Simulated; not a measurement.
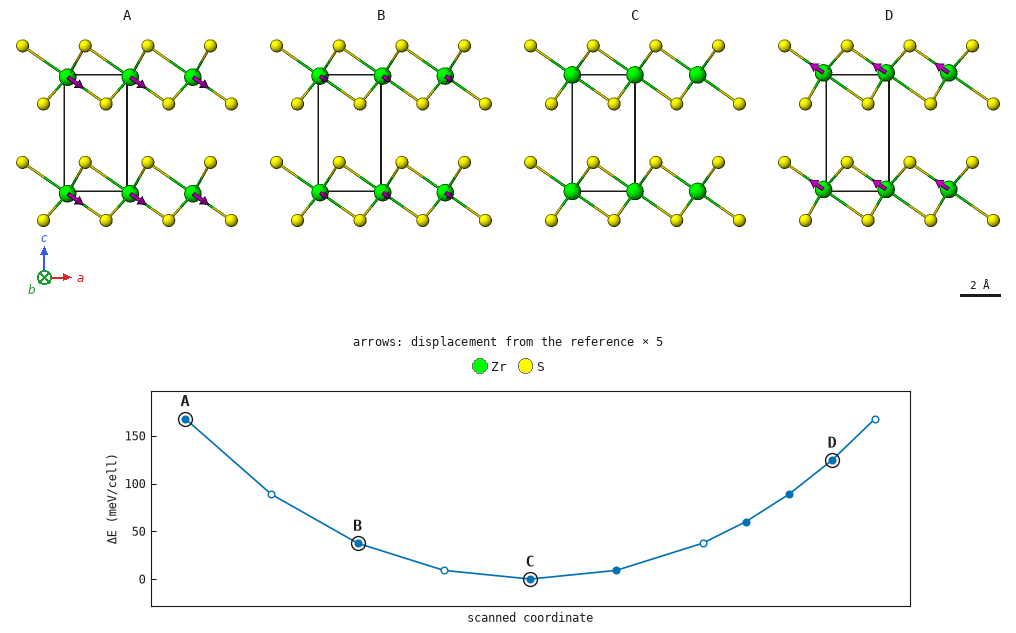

Frames of a one-coordinate scan of solid ZrS2 (P-3m1). Hollow markers are points alike by symmetry, not computed again. A ball-and-stick model of the cell of the calculation, repeated 2 × 2 × 1 with one cell outlined, seen along the b axis. Purple arrows: displacements from the reference.

Method: DFT PBE, scalar-relativistic, plane waves, PAW. Set-up: plane-wave cutoff 420 eV; k-point mesh 12 × 12 × 6; occupations gaussian; smearing width 0.05 eV; no spin polarisation. Energies (free energies at the smearing named) are counted from the cell as listed in its source, which wasn't relaxed.

Question: Which coordinate changes from frame to frame?

Answer: The whole Zr sublattice is shifted rigidly, towards the nearest copy of atom 2 (S) at 2.553 Å, all else fixed. In the frames the displacement is −0.20 Å (A), −0.10 Å (B), 0.00 Å (C), 0.175 Å (D). Of the computed points the lowest is at the displacement 0.00 Å, 0.0 meV/cell. The curvature at zero is about 7.5 eV/Å² per cell. The well is symmetric. At the highest point the shortest interatomic distance is 2.35 Å, against 2.55 Å in the reference. The distortion takes the space group from P-3m1 to Cm.

Limits of the set-up: layers or molecules are held without a dispersion correction, so any spacing between them is unreliable.

Time and hardware: 7 of the runs behind this (PBE single point; inputs of 3 atoms) needed 5.5 to 36 s of wall time each (median 28 s), on one thread of Arm Neoverse V1 or Intel Xeon Platinum 8259CL (Skylake/Cascade Lake). Launch command: `dft run input.yaml --threads 1 --pin off --max-ram 2560MiB --backend cpu --events-out ev --progress --plain --runs-dir out`. The hosts were shared, so the times are rough. The program was a development build.
